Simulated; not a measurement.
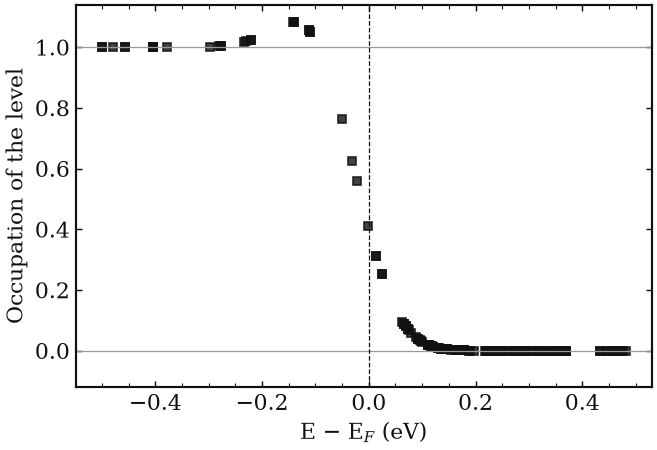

Occupations of the one-electron levels of the k mesh against their energy, from a run on CeCuSn, space group P6_3/mmc, 6 atoms in the cell, with the program.

Which smearing scheme was used (Fermi-Dirac, Gaussian, Methfessel-Paxton or cold), and about what width?

Answer. cold (Marzari-Vanderbilt) smearing with a width of 0.1 eV. The occupations overshoot 1 below the Fermi level (up to 1.08) but never turn negative, and they are not symmetric about it.

The run behind this (6 atoms in its input) took 61 s of wall time on one thread of Arm Neoverse V1. The host was shared with other jobs. The program was a development build.
